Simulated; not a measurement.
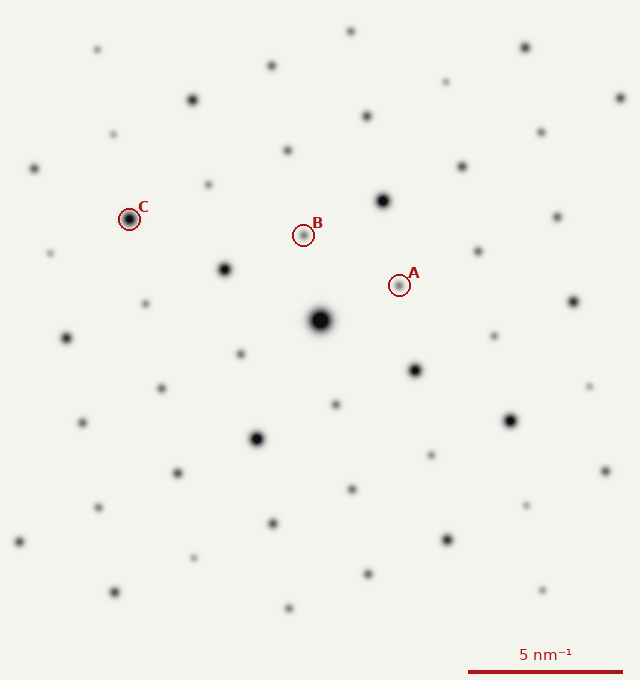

Computed electron diffraction pattern, 100 kV, single scattering only, B = 0.3 Å². The zone axis points towards the electron source and the pattern is seen from the source side.

DyTiGe, space group P4/nmm (No. 129), a = 4.03 Å, c = 7.61 Å. Structure: the input geometry of an electronic-structure calculation (not necessarily at equilibrium).

Spot A is indexed -1 0 1 and spot B 0 -1 1.

Q: What are the indices of the remaining marked spot?

A: C = −2A + 2B = 2 -2 0 (d = 1.426 Å).

Q: Which zone axis is this?

A: The cross product of A and B is parallel to [111]; every spot obeys hu + kv + lw = 0.

Q: What are the spacings of A and B and the angle between them?

A: d(A) = 3.564 Å, d(B) = 3.564 Å, and the angle is 77.3°.

The run behind this (6 atoms in its input) took 22 s on 2 threads (processor not recorded). The program was a development build.
